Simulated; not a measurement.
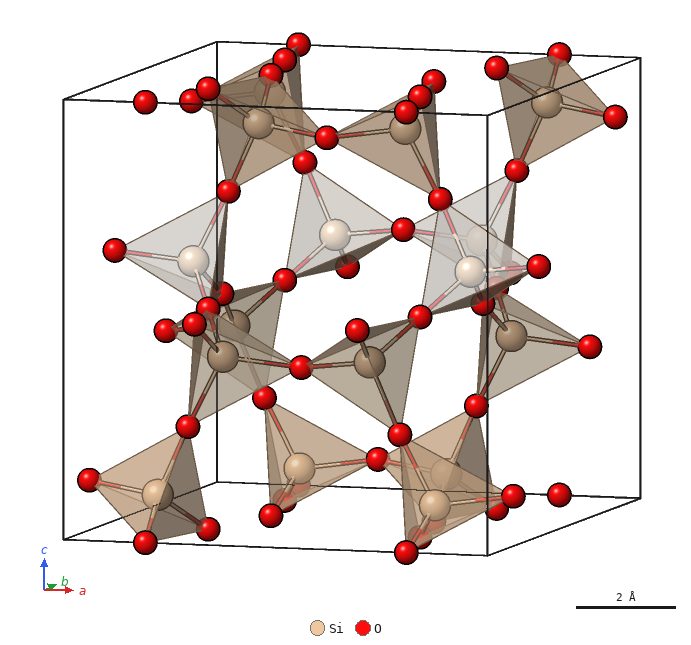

We look at a polyhedral model of the crystal slightly off an axis. The lines enclose the conventional unit cell; boundary atoms appear with their images. Cell: a = 9.016 Å, b = 10.255 Å, c = 8.993 Å, α = 90.00°, β = 90.00°, γ = 90.00°.

Characterise what is shown.

- The material is SiO2.
- Space group Cmce (No. 64), lattice base-centred orthorhombic.
- The cell holds 48 atoms (16 Si, 32 O), Z = 16.
- The polyhedra are SiO4 tetrahedra; they share corners.
- The coordination shell of Si holds four O in a tetrahedral arrangement at about 1.6 Å. O bonds to two Si at about 1.6 Å.
- The bonds build a three-dimensional framework.

It derives from a structure listed in the Materials Project. Earlier steps of the study may have refined or changed the cell and positions. It was the input of a calculation with the program.

Timing: the run behind this (24 atoms in its input) took 58 s (wall time) on one thread of Arm Neoverse V2. The host was shared, so the time is rough. The program was a development build.
